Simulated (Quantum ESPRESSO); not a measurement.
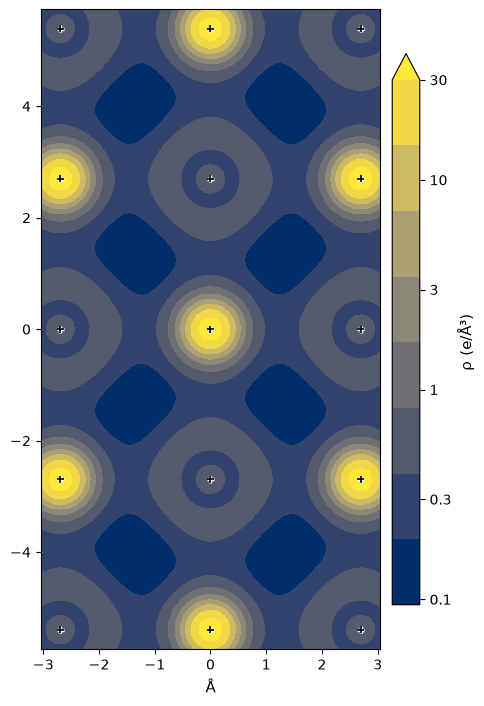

The valence charge density (pseudo) on a plane through atoms (crosses mark nuclei in the plane).

Computed with Kohn-Sham DFT of a periodic cell, PBE, SSSP 1.3 efficiency PBE in Quantum ESPRESSO.

Candidates:
A. GaAs, a = 5.39 Å, b = 5.39 Å, c = 5.39 Å, α = 90.00°, β = 90.00°, γ = 90.00°. Space group Fm-3m; a generated structure, not necessarily the stable one.
B. SiO2, a = 5.19 Å, b = 8.46 Å, c = 5.23 Å, α = 90.00°, β = 119.22°, γ = 90.00°. Space group P2₁; a structure from a database of computed crystals, not necessarily the ambient phase.
C. ZnO, a = 2.69 Å, b = 2.69 Å, c = 2.69 Å, α = 90.00°, β = 90.00°, γ = 90.00°. Space group Pm-3m; a generated structure, not necessarily the stable one.

Which candidate gave the map?

Answer. Candidate A: GaAs on the (001) plane of the conventional cell, which holds Ga and As. Ga–As (2.70 Å): ρ at the midpoint is about 0.31 e/Å³.

Run times: 3 timed runs behind this (PBE single point; inputs of 2 to 12 atoms) needed 12 s to 3.4 min of wall time each, on 1 to 2 threads or MPI ranks of Arm Neoverse V1 or Arm Neoverse V2. The hosts were shared with other jobs. Quantum ESPRESSO was version 7.5.
